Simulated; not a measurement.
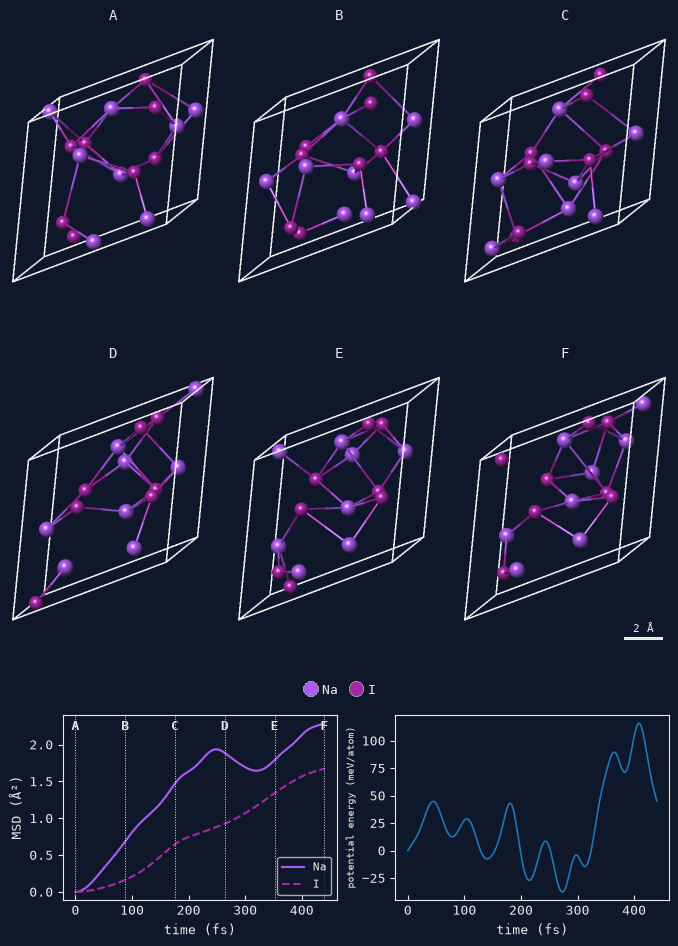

Molecular dynamics of a 16-atom cell of NaI, 440 fs long. It starts from the last geometry of an earlier run, with fresh velocities. Frames (A at 0 fs, B at 88 fs, C at 176 fs, D at 264 fs, E at 352 fs, F at 440 fs) and the history of the run. The picture is a ball-and-stick view of the reduced simulation cell, seen slightly off an axis. Atoms that leave the cell re-enter on the other side. Bonds to atoms that aren't drawn are left out. Lengths and directions refer to the drawn axes.

The calculation used DFT PBE, scalar-relativistic, plane waves, PAW. Settings: plane-wave cutoff 420 eV; k-point mesh 1 × 1 × 1; Fermi-Dirac smearing 0.05 eV; Nosé-Hoover thermostat (NVT); set temperature 1560 K; time step 2 fs; thermostat time 200.0 fs.

### What happens in this trajectory?

The mean temperature in the second half is 1607 K (standard deviation 368 K). The potential energy still changes at the end, so equilibrium isn't shown. The potential energy in the second half lies on average 33.0 meV per atom above the first frame. In the second half of the run the atoms are, in the root-mean-square, this far from where they began (common drift taken out): Na 1.38 Å, I 1.11 Å. That is a large part of the typical shortest distance between atoms in the first frame, about 2.9 Å and still growing: the atoms leave their places as in a liquid. The conserved quantity stays between −0.085 and 0.084 meV per atom of its start. A straight-line fit has a slope that amounts to −0.0027 meV per atom over 440 fs (under 0.1 % of the mean kinetic energy), and the ripple about it is 0.1 % of the kinetic energy's fluctuation. With a drift under 2 % and a ripple under 7 %, the integration is accurate.

Cost: 14 min on 1 thread of Arm Neoverse V1, on a shared host, peak memory 0.61 GiB.
